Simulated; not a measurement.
The calculation's input:

```
crystal:
  lattice:
    - [1.5361796443, -2.1780010662, 0.0]
    - [1.5361796443, 2.1780010662, 0.0]
    - [0.0, 0.0, 4.3426718917]
  atoms:
    - { symbol: Mo, position: [0.0, 0.0, 0.0] }
    - { symbol: W, position: [0.5, 0.5, 0.5] }
basis:
  ecutwfc: 420
kpoints:
  mp_grid: { grid: [22, 22, 12] }
hamiltonian:
  xc: pbe
scf:
  occupations: { method: gaussian, width: 0.1 }
output:
  forces: true
  stress: true
  eigenvalues: true
  write_density: true
  write_potential: true
  elf: true
  volumetric_format: npy
relax:
  adjacent_minimum: "off"
  f_tol: 0.01
  max_steps: 30
  cell: { stress_tol: 0.1, fix: [volume] }
```

Command:

```sh
dft run input.yaml --threads 1 --pin off --max-ram 2560MiB --backend cpu --events-out ev --progress --plain --runs-dir out
```

Below, planes, directions and counts refer to the conventional cell (a = 3.07 Å, b = 4.36 Å, c = 4.34 Å, α = 90.00°, β = 90.00°, γ = 90.00°).

Space group Cmmm; a structure generated by program, which may or may not match a known phase; changed on purpose from its base cell (volume × 0.91, shape and atoms relaxed); computed pressure about 32 GPa in this cell; computed without spin polarisation.

Theory: DFT PBE, scalar-relativistic, plane waves, PAW.

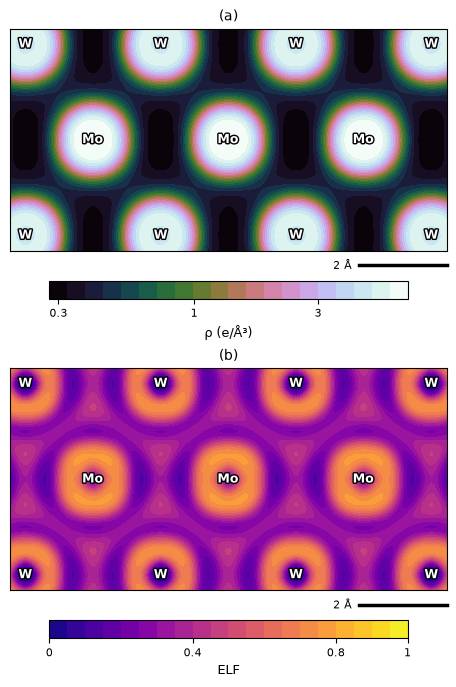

MoW. (a) valence electron density; (b) electron localisation function on the (010) plane of the conventional cell.

Read the bonding off the picture.

Answer. The plane passes through Mo and W nuclei.
Mo–W (2.66 Å): ρ at the midpoint is about 0.44 e/Å³; the ELF is about 0.30 at the midpoint.
Between the atoms the lowest density in this plane is 0.28 e/Å³.
The features right at Mo and W lie inside the PAW spheres, where the map follows smoothed inner orbitals and isn't to be read closely.

Metal or insulator at this level of theory?

Answer. It has no gap at the Fermi level in this calculation.

A run of the PBE fixed-volume relaxation behind this (2 atoms in its input) needed 53 s on one thread of Arm Neoverse V2, with a peak memory of 0.7 GiB. The host was shared with other jobs. The program was a development build.
